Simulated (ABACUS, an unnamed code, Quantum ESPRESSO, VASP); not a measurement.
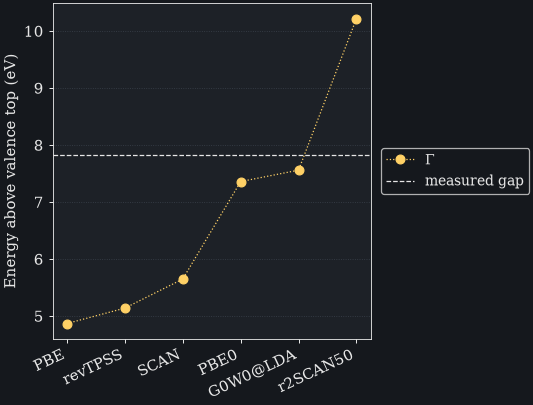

Lowest conduction level at Γ, counted from the valence-band top at Γ, by several methods on one cell of rocksalt MgO, space group Fm-3m (No. 225), 2 atoms in the primitive cell; cubic a = 4.194 Å. All runs are without spin-orbit coupling and carry no moments. The cell is at 7 GPa in PBE. The dashed line is the measured gap, 7.83 eV (arXiv:0908.1581).

How far does each method lie from the measured gap?

Answer. The misses are −2.96 eV for PBE, −2.69 eV for revTPSS, −2.18 eV for SCAN, −0.47 eV for PBE0, −0.27 eV for G0W0@LDA and +2.39 eV for r2SCAN50. G0W0@LDA is closest on these settings. The measured value also holds zero-point and thermal shifts, which these runs lack.

How do the methods rank at Γ?

Answer. From low to high: PBE 4.87, revTPSS 5.14, SCAN 5.65, PBE0 7.36, G0W0@LDA 7.56, r2SCAN50 10.22 eV.

| method | program | Γ (eV) |
| --- | --- | --- |
| PBE | unnamed code | 4.87 |
| revTPSS | ABACUS | 5.14 |
| SCAN | Quantum ESPRESSO | 5.65 |
| PBE0 | unnamed code | 7.36 |
| G0W0@LDA | VASP | 7.56 |
| r2SCAN50 | unnamed code | 10.22 |

Settings. PBE: unnamed-code PAW, 11×11×11 k mesh, 420 eV cutoff, Gaussian smearing of 0.1 eV (unnamed code). revTPSS: SG15 ONCV 1.2 PBE, 7×7×7 k mesh, 1320 eV cutoff, Fermi-Dirac smearing of 0.05 eV (ABACUS 3.10.1). SCAN: SG15 PBE 1.2, 8×8×8 k mesh, 1197 eV cutoff, Fermi-Dirac smearing of 0.05 eV (Quantum ESPRESSO 7.5). PBE0: unnamed-code PAW, 6×6×6 k mesh, 420 eV cutoff, Gaussian smearing of 0.05 eV (unnamed code). G0W0@LDA: LDA, VASP PAW LDA potentials, release 64 (Mg_GW, O_GW), 6×6×6 k mesh, 500 eV cutoff, Gaussian smearing of 0.01 eV (VASP 6.6.1), G0W0 with GW iterations 1, cutoff of the response function 200 eV, frequency points 50 and empty bands 118. r2SCAN50: unnamed-code PAW, 6×6×6 k mesh, 500 eV cutoff, Fermi-Dirac smearing of 0.05 eV (unnamed code).

These are six of the 45 methods that were run on this cell. Runs that lie over 0.07 eV from the median of the programs for their method weren't drawn. The runs come from different programs and meshes, which adds differences of its own. The cell is a database's computed one. LDA, GGA and most meta-GGA functionals understate gaps. revTPSS and SCAN: the potentials were made for another functional. PBE0 and r2SCAN50: the k mesh is coarse, so the values aren't converged, least of all with exact exchange. PBE0 and r2SCAN50: the PAW data sets were made with another functional. G0W0@LDA: the k mesh is coarse, so the values aren't converged. G0W0@LDA: bands, screening cutoff and mesh are small and nothing is extrapolated, so the quasiparticle values aren't converged. The GW values are at finite bands, cutoffs and mesh, short of the basis limit.

Wall-clock times with 2 atoms in the input, where recorded: PBE single point in the unnamed code, 0.6 s on 2 threads; PBE0 single point in the unnamed code, 4.3 s on 2 threads; r2SCAN50 band structure in the unnamed code, 57 s on 2 threads. They ran on various Arm Neoverse and Intel Xeon processors. Each time covers all that its run computed. The hosts were shared, so the times are rough. The unnamed code was a development build.
